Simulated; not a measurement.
# BaTiO₃: band-structure calculation (part 2 of 2)

The same run, continued: BaTiO₃ (Amm2, 5 atoms in the cell); DFT, HSE06, plane waves, PAW, no spin polarisation; cutoff 420 eV, 4×4×4 k-mesh, fixed occupations. The structure derives from a Materials Project entry. The geometry comes from this level: r2SCAN.

Geometry of the input (Å; fractional positions):
```
3.9632  0.0000  0.0000
0.0000  2.8579  2.8742
0.0000  -2.8579  2.8742
Ba 0.0000  0.0050  0.0050
Ti 0.5000  0.5206  0.5206
O  0.5000  0.9768  0.4908
O  0.5000  0.4908  0.9768
O  0.0000  0.4868  0.4868
```

Output, continued:
```
  k-point 0: bands = ["-51.5396", "-26.1876", "-26.1773", "-26.1104", "-17.0025", "-9.3544", "-8.7038", "-8.6323", "-1.1846", "-1.1825", "-1.1308", "6.5604", "6.5790", "6.6313", "7.5185", "7.5988", "7.8394", "8.5408", "8.5549", "8.6294", "12.8146", "13.0537", "13.1198", "14.9584", "15.0118"]
  k-point 1: bands = ["-51.5393", "-26.2060", "-26.1800", "-26.1090", "-16.9399", "-9.4162", "-8.6484", "-8.5908", "-1.0987", "-1.0401", "-0.9517", "5.6600", "6.3959", "6.4514", "7.0553", "7.2573", "7.5199", "7.7974", "8.2906", "8.4420", "12.9753", "13.7099", "13.7410", "14.9676", "16.1216"]
  k-point 2: bands = ["-51.5390", "-26.2280", "-26.1791", "-26.1076", "-16.8754", "-9.5589", "-8.6186", "-8.4219", "-1.0087", "-0.9444", "-0.7184", "4.8162", "6.1384", "6.1662", "6.7192", "7.0916", "7.1578", "7.3222", "8.0649", "8.2414", "13.0486", "14.4685", "14.4807", "14.9404", "16.8050"]
  k-point 20: bands = ["-51.5375", "-26.2243", "-26.2142", "-26.1623", "-16.7134", "-8.5054", "-8.4883", "-8.3423", "-1.9980", "-1.8914", "-1.8747", "4.2884", "5.0760", "5.0873", "6.5088", "6.5568", "6.5964", "8.8543", "9.0439", "9.0702", "15.0827", "15.1181", "15.2742", "17.1477", "17.3341"]
```

File bands.tsv:
```
# k_distance	band_0	band_1	band_2	band_3	band_4	band_5	band_6	band_7	band_8	band_9	band_10	band_11	band_12	band_13	band_14	band_15	band_16	band_17	band_18	band_19	band_20	band_21	band_22	band_23	band_24
# fermi_ev = 9.070236
# lock_threshold_ev = 1e-6
# [0, 0, 0] at k_distance = 0.000000
# [0, 0.5, 0.5] at k_distance = 1.093034
# [0, 0.5028295638, 0.4971704362] at k_distance = 1.099255
# [0, 0.4971704362, -0.4971704362] at k_distance = 2.640657
# [0.5, 0, 0] at k_distance = 3.990887
# [0.5, 0.4971704362, -0.4971704362] at k_distance = 5.083938
# [0.5, 0.5028295638, 0.4971704362] at k_distance = 6.625341
# [0.5, 0.5, 0.5] at k_distance = 6.631562
# [0, 0.5, 0] at k_distance = 7.740228
# levels_relative_to = fermi_ev
# free_energy_ev = -10163.501589
# largest_residual_norms_ev = 3.561e-4 4.479e-4 3.426e-4 3.248e-4 1.007e-4 3.627e-4 7.010e-4 4.296e-4 5.342e-4 4.960e-4 4.882e-4 2.484e-3 3.107e-3 2.948e-3 1.528e-3 3.609e-3 2.063e-3 2.239e-3 2.253e-3 2.179e-3 2.024e-3 2.205e-3 1.193e-3 1.246e-3 2.240e-3
0.000000	-60.609802	-35.257787	-35.247537	-35.180651	-26.072782	-18.424661	-17.774043	-17.702512	-10.254787	-10.252724	-10.201085	-2.509842	-2.491252	-2.438964	-1.551724	-1.471396	-1.230873	-0.529409	-0.515334	-0.440793	3.744413	3.983475	4.049614	5.888193	5.941527
1.093034	-60.608625	-35.298975	-35.288529	-35.174926	-25.866011	-18.036845	-17.723983	-17.716337	-10.247024	-10.239212	-9.788664	-4.517182	-4.240879	-3.985312	-2.828183	-2.802872	-1.787653	-0.979568	-0.891583	-0.260756	5.407237	5.473824	5.789961	6.724429	9.405877
1.099255	-60.608625	-35.298972	-35.288526	-35.174927	-25.866024	-18.036982	-17.724141	-17.716101	-10.247023	-10.239124	-9.788703	-4.517056	-4.240865	-3.985006	-2.828290	-2.802657	-1.787543	-0.979630	-0.891781	-0.260847	5.407094	5.473727	5.789830	6.724401	9.404726
2.640657	-60.608625	-35.298972	-35.288526	-35.174927	-25.866024	-18.036982	-17.724141	-17.716101	-10.247023	-10.239124	-9.788703	-4.517056	-4.240865	-3.985006	-2.828290	-2.802657	-1.787543	-0.979630	-0.891781	-0.260847	5.407094	5.473727	5.789830	6.724401	9.404726
3.990887	-60.608852	-35.253918	-35.244038	-35.239909	-25.924837	-18.642045	-17.735944	-17.347282	-10.041989	-10.023668	-9.856862	-4.279555	-2.950809	-2.919215	-2.393195	-2.274531	-1.732390	-1.597580	-1.270287	-1.153828	4.155609	5.333274	5.553264	5.858183	7.488050
5.083938	-60.607691	-35.294506	-35.284461	-35.232505	-25.783654	-17.575648	-17.558646	-17.412553	-11.068155	-10.961528	-10.944779	-4.781699	-3.994184	-3.982730	-2.561748	-2.513363	-2.473831	-0.216122	-0.026449	-0.000100	6.012423	6.047716	6.203862	8.077317	8.264353
6.625341	-60.607691	-35.294506	-35.284461	-35.232505	-25.783654	-17.575648	-17.558646	-17.412553	-11.068155	-10.961528	-10.944779	-4.781699	-3.994184	-3.982730	-2.561748	-2.513363	-2.473831	-0.216122	-0.026449	-0.000100	6.012423	6.047715	6.203862	8.077317	8.264353
6.631562	-60.607691	-35.294509	-35.284464	-35.232505	-25.783644	-17.575633	-17.558549	-17.412529	-11.068254	-10.961592	-10.944963	-4.781797	-3.994220	-3.982893	-2.561469	-2.513388	-2.473806	-0.215961	-0.026350	0.000000	6.012503	6.047854	6.203948	8.077493	8.263834
7.740228	-60.609207	-35.298235	-35.249385	-35.177788	-25.945595	-18.629086	-17.688789	-17.492165	-10.078910	-10.014603	-9.788596	-4.253998	-2.931867	-2.904032	-2.351026	-1.978672	-1.912422	-1.748030	-1.005286	-0.828862	3.978336	5.398279	5.410434	5.870182	7.734801
```

File v_z.tsv:
```
# z_ang	v_es[eV]	v_tot[eV]
# format = dft-planar-average/11
# xc	hse06
# density_cutoff_ev	1680
# datasets	Ba=:simpson_from_first_knot:soft:fock:shift=0	Ti=:simpson_from_first_knot:soft:fock:shift=0	O=:simpson_from_first_knot:soft:fock:shift=0
# lattice	3.963198456	0.000000000	0.000000000
# lattice	0.000000000	2.857884163	2.874195891
# lattice	0.000000000	-2.857884163	2.874195891
# sites	5
# site	56	0.000000000	0.000000000	0.028539574
# site	22	1.981599228	0.000000000	2.992412727
# site	8	1.981599228	1.388882619	4.217989331
# site	8	1.981599228	-1.388882619	4.217989331
# site	8	0.000000000	0.000000000	2.798505819
0.000000	9.314667e-1	-9.289491e0
0.135107	1.549772e0	-8.514764e0
0.270214	2.763332e0	-6.968235e0
0.405321	4.409754e0	-4.846784e0
0.540428	6.272769e0	-2.415912e0
0.675535	7.860680e0	-3.097833e-1
0.810642	9.126183e0	1.358096e0
0.945749	1.021427e1	2.602020e0
1.080856	1.082466e1	3.209341e0
1.215963	1.074311e1	2.986973e0
1.351070	9.318250e0	9.558890e-1
1.486177	6.730063e0	-2.462445e0
1.621284	4.079256e0	-5.879112e0
1.756391	1.828828e0	-8.743146e0
1.891498	3.374975e-1	-1.060951e1
2.026605	-1.045413e-1	-1.118735e1
2.161712	5.360389e-1	-1.039190e1
2.296818	2.066419e0	-8.463611e0
2.431925	4.166830e0	-5.727982e0
2.567032	6.630611e0	-2.489197e0
2.702139	8.652779e0	3.372704e-1
2.837246	9.687265e0	1.918990e0
2.972353	1.015469e1	2.495139e0
3.107460	9.903430e0	2.153389e0
3.242567	8.940395e0	9.009379e-1
3.377674	7.226735e0	-1.300800e0
3.512781	5.202444e0	-3.874982e0
3.647888	3.366162e0	-6.218504e0
3.782995	1.908223e0	-8.059320e0
3.918102	1.052573e0	-9.134434e0
```

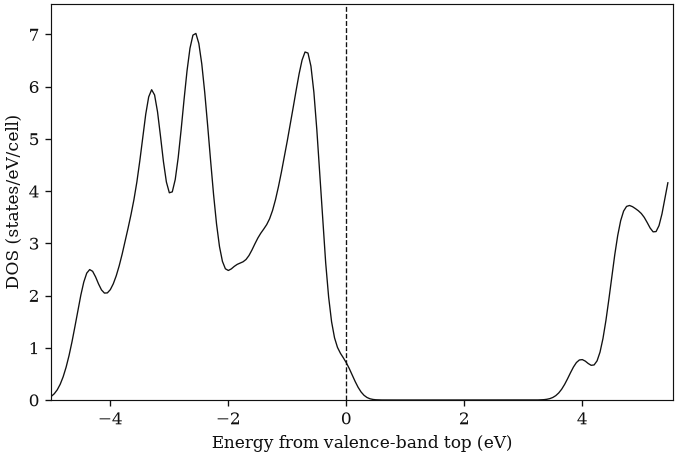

Density of states (the curve is built from the levels of the k mesh with Gaussians 0.4 eV wide, which also blur the band edges), with energies from the valence-band top. There is a gap of 3.74 eV on the k-point mesh. Small ripples come from the finite k-point mesh.

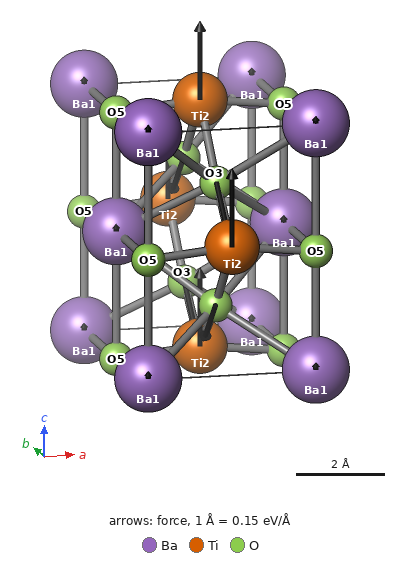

Forces on the atoms as black arrows (ball-and-stick view of the cell 2 times as large as that of the calculation, set on its symmetry axes, seen slightly off an axis; atoms are numbered from 1 in the order of the input); the smallest are left out. The largest act on Ti2 (0.28 eV/Å); O3, O4 (0.23 eV/Å). The geometry is not a stationary point of this energy.

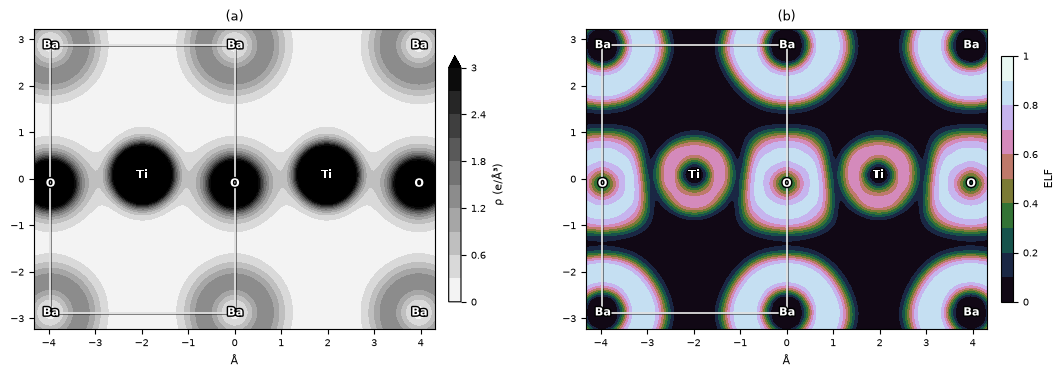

(a) valence electron density; (b) electron localisation function on the (010) plane of the conventional cell. Ba–O (2.77 Å): ρ at the midpoint is about 0.22 e/Å³; the ELF is about 0.15 at the midpoint, which marks a largely ionic contact. Ti–O (1.99 Å): ρ at the midpoint is about 0.65 e/Å³; the ELF is about 0.20 at the midpoint. Ba–O (2.98 Å): the density is about 0.14 e/Å³ at the midpoint; the ELF is about 0.10 at the midpoint (a largely ionic contact). Away from the nuclei the density in this plane falls to 0.03 e/Å³ at its lowest. The strong features right at Ba and Ti lie inside the PAW spheres (semicore, d or f shells) and say nothing about bonding. In a PAW calculation such maps are meaningful between the atoms, not at the nuclei.

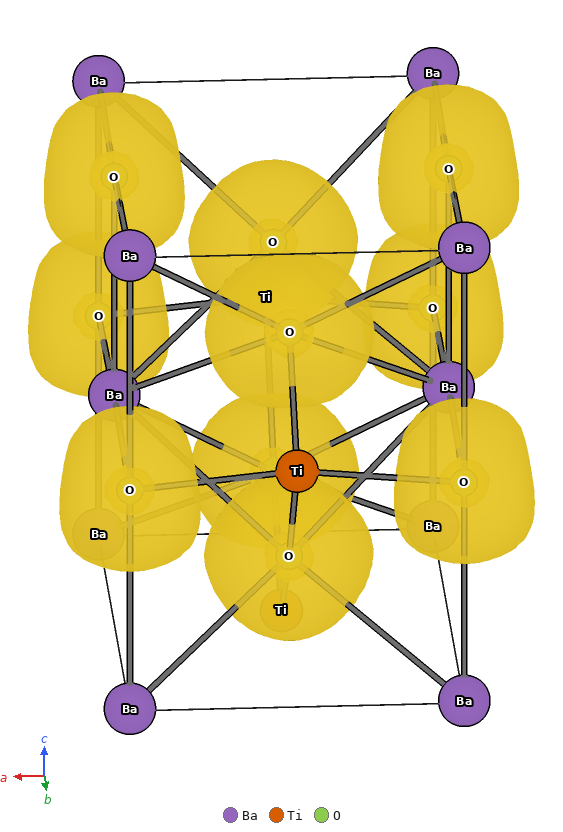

Isosurface of the electron localisation function at 0.6 (yellow), seen at an oblique angle. Core shells and regions of very low density are left out. Sticks mark near contacts. The outline is the cell set on symmetry axes. Profiles from the grid: Ti–O (1.85 Å): the ELF is about 0.25 at the midpoint.

Results in brief:

| quantity | value |
| --- | --- |
| outcome | converged |
| space group (tolerance 0.01 Å) | Amm2 (38) |
| electrons treated | 40 |
| free energy | −10163.5016 eV |
| Fermi energy | 9.070 eV |
| gap on the k-point mesh | 3.74 eV |
| pressure | −2.05 GPa |
| largest force (length of the vector) | 0.277 eV/Å |
| wall time | 57 s (CPU time 3.4 min) |
| peak memory | 1.5 GiB |

The program warns: the exchange loop's threshold is looser than advised for the stress; the SCF threshold is looser than advised for the printed stress.

Hardware: 4 threads of Arm Neoverse V1. The host was shared, and the program was a development build.
